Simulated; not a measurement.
Cell and atoms:

```
Hf Te
1.0
     3.95655    0.00000    0.00000
    -1.97827    3.42647    0.00000
     0.00000    0.00000    7.49033
Hf Te
1 2
Cartesian
  0.0000 0.0000 0.0000
  1.9783 1.1422 5.7070
  0.0000 2.2843 1.7833
```

Q: Before looking at a picture, describe the arrangement of atoms.

A: The structure is one of HfTe₂. The lattice is primitive hexagonal and the space group P-3m1 (No. 164). The structure type is cadmium iodide (CdI₂, 1T) type. It has 3 atoms to the cell (1 Hf, 2 Te). The polyhedra are HfTe6 octahedra; they share edges. Hf bonds to six Te in an octahedral arrangement at 2.90 Å. About every Te there are three Hf in a trigonal pyramidal arrangement at 2.90 Å. The contacts within bonding distance build HfTe2 layers parallel to (001).

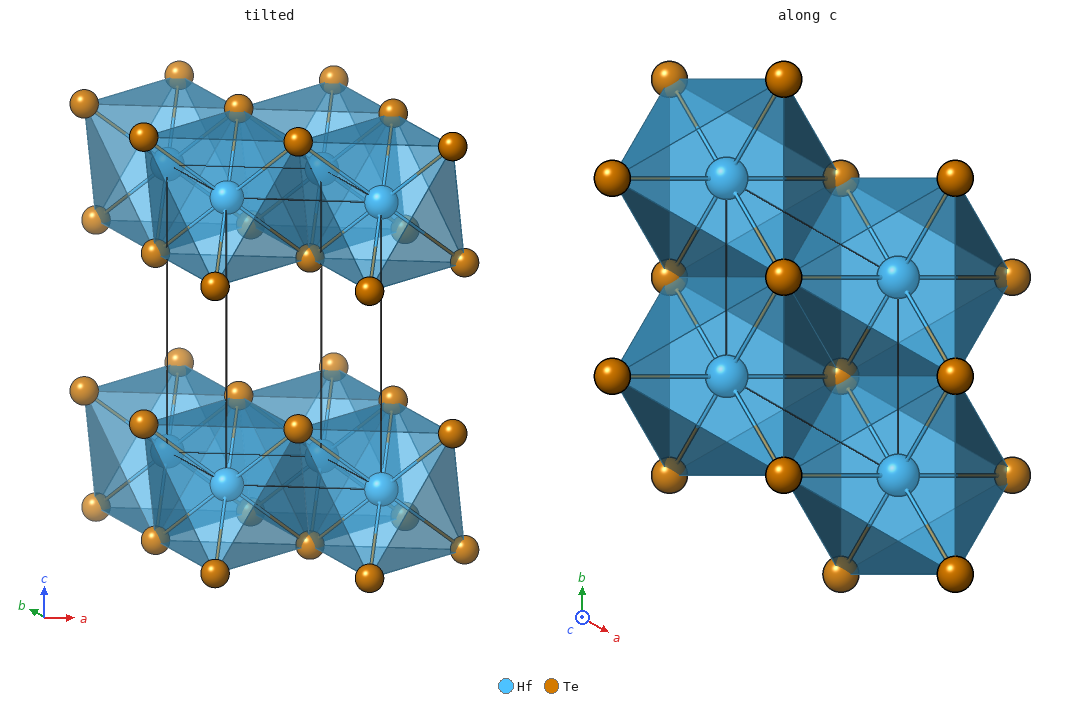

Structure drawing (polyhedral), viewed slightly off an axis and along the c axis. The wireframe shows the conventional unit cell. A few atoms beyond the faces are included. Colours: hafnium blue, tellurium orange.

Starting structure: a structure listed in the Materials Project, with elements exchanged, so it need not be a known form of the compound. The geometry comes from a coarse first relaxation with DFT PBE, scalar-relativistic, plane waves, PAW.

Run time: the PBE cell relaxation behind this (3 atoms in its input) took 13 s of wall time on one thread of Intel Xeon 6975P-C (Granite Rapids), with a peak memory of 0.46 GiB. The command was `dft run input.yaml --threads 1 --pin off --max-ram 2560MiB --backend cpu --events-out ev --progress --plain --runs-dir out`. The host was shared, so the time is rough. The program was a development build.
